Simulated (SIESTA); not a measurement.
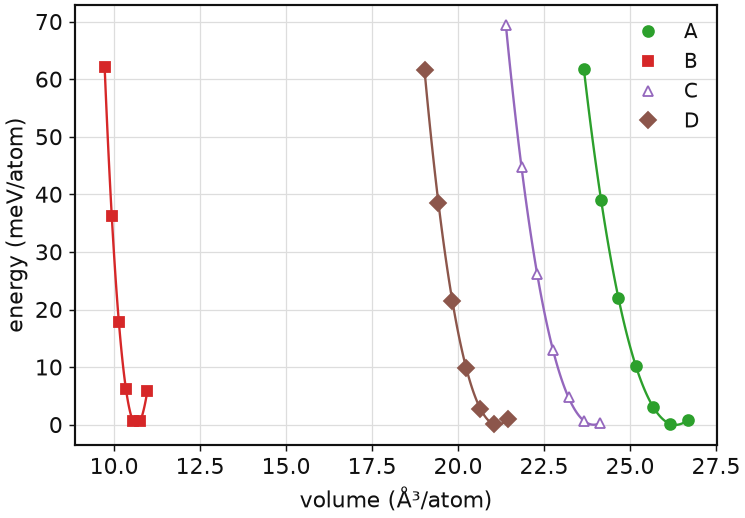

The picture above shows the energy against volume, with one curve for each compound, for GaP, InP, SiC and ZnSe (all in space group F-43m (No. 216)). The labels are replaced by letters.

Method: DFT in numerical atomic orbitals with pseudopotentials, no spin polarisation; energies at scaled volumes of the given cell, shape and fractions fixed, counted from the fit's minimum, third-order Birch-Murnaghan fit (SIESTA 5.4.2). Level: PBE.

- occupations: Fermi–Dirac
- smearing width: 0.05 eV
- potentials: PseudoDojo 0.4 standard NC

### Which letter stands for which compound?

A: InP; B: SiC; C: ZnSe; D: GaP.

Caveats: short basis over semicore shells (ZnSe); valence orbitals made in semicore potential (ZnSe).

Cost: 4 timed runs behind this (PBE equation of state; inputs of 2 atoms) took 2.2 to 7 min of wall time each, on one thread of Arm Neoverse V1 or Arm Neoverse V2. The hosts were shared with other jobs, which can slow a run.
